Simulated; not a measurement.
NdC$_{2}$

```yaml
crystal:
  lattice:
    - [3.83873, 0.00000, 0.00000]
    - [0.00000, 3.83873, 0.00000]
    - [0.00000, 0.00000, 6.42132]
  atoms:
    - { symbol: C, position: [0.00000, 0.00000, 0.39900] }
    - { symbol: C, position: [0.50000, 0.50000, 0.89900] }
    - { symbol: C, position: [0.50000, 0.50000, 0.10100] }
    - { symbol: C, position: [0.00000, 0.00000, 0.60100] }
    - { symbol: Nd, position: [0.00000, 0.00000, 0.00000] }
    - { symbol: Nd, position: [0.50000, 0.50000, 0.50000] }
```

Space group I4/mmm; the SCF solution may not be the lowest one; Hubbard U of 6.76 eV on Nd f only; site moments Nd: +3.0 μB (×2) in one cell of 6 atoms (parallel moments (a ferromagnetic arrangement) in this solution); spin-polarised.

All numbers below come from DFT, PAW plane waves, r2SCAN+U.

Question: What will maps of the electron localisation function show?

Answer: C–C (1.30 Å): the ELF peaks at about 0.90 between the atoms.
Nd–C (2.56 Å): the ELF peaks at about 0.95 in the valence shell of C, 0.8 Å from its nucleus, and drops to about 0.15 between the two atoms; no localised pair shows between them.

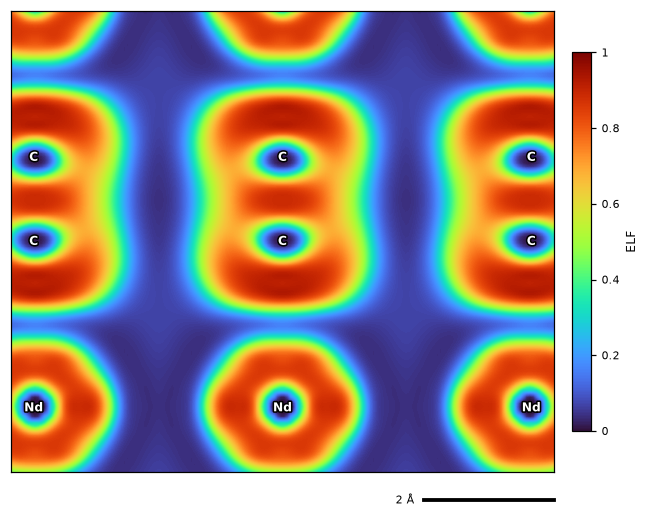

Computed electron localisation function on the (010) plane of the conventional cell. 

In a PAW calculation such maps are meaningful between the atoms, not at the nuclei.

Cost: the run behind this (6 atoms in its input) took 4.6 min of wall time on one thread (processor not recorded). The program was a development build.
